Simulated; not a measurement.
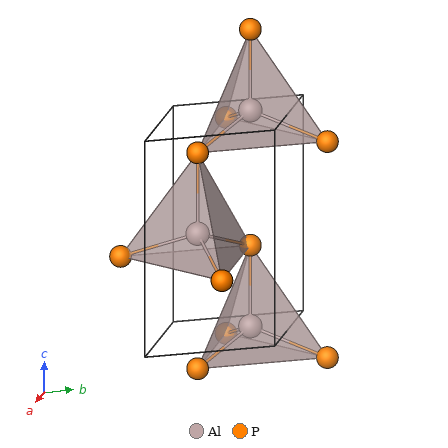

System: AlP, space group P6_3mc (No. 186). The picture shows the conventional cell.

Starting cell:
```cif
data_structure
_symmetry_space_group_name_H-M 'P 1'
_symmetry_Int_Tables_number 1
_cell_length_a 3.8635
_cell_length_b 3.8635
_cell_length_c 6.3414
_cell_angle_alpha 90.000
_cell_angle_beta 90.000
_cell_angle_gamma 120.000
_cell_volume 81.97
loop_
_atom_site_label
_atom_site_type_symbol
_atom_site_fract_x
_atom_site_fract_y
_atom_site_fract_z
_atom_site_occupancy
Al1 Al 0.33333 0.66667 0.00007 1
Al2 Al 0.66667 0.33333 0.50007 1
P1 P 0.33333 0.66667 0.37493 1
P2 P 0.66667 0.33333 0.87493 1
```

Calculation: volume and cell lengths of one structure relaxed by several density functionals; plane waves with PAW datasets, Γ-centred k mesh. All runs: no spin polarisation.

- occupations: Gaussian
- smearing width: 0.02 eV

The space group named is that of the starting cell.

What does the calculation give for the volume by functional? The cases: PBE+D3(BJ); LDA; PBE.

LDA gives 20.046 Å³/atom, PBE+D3(BJ) 20.259 Å³/atom and PBE 20.880 Å³/atom.

```
functional  volume (Å³/atom)  gap on the k mesh (eV)
PBE+D3(BJ)            20.259                   1.976
       LDA            20.046                   1.826
       PBE            20.880                   2.000
```

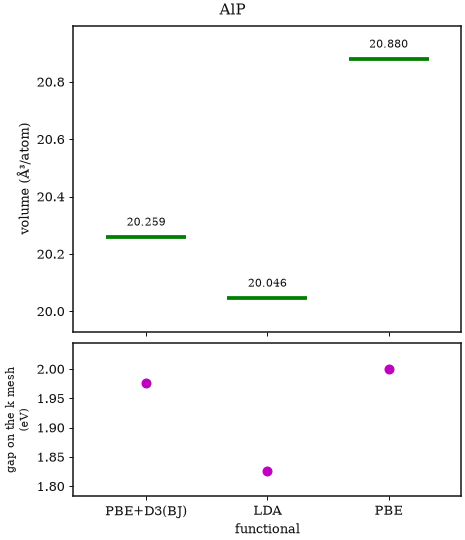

Limits of the calculation: odd k mesh can miss points on the zone edge.

Wall times with 4 atoms in the input, where recorded: PBE cell relaxation, 10 s on 2 threads of Arm Neoverse V1; PBE+D3(BJ) cell relaxation, 16 s on one thread of Intel Xeon Platinum 8488C (Sapphire Rapids); LDA cell relaxation, 16 s on one thread of Intel Xeon Platinum 8488C (Sapphire Rapids). The times give a sense of scale, and aren't a controlled comparison. The hosts were shared, so the times are rough. The program was a development build.
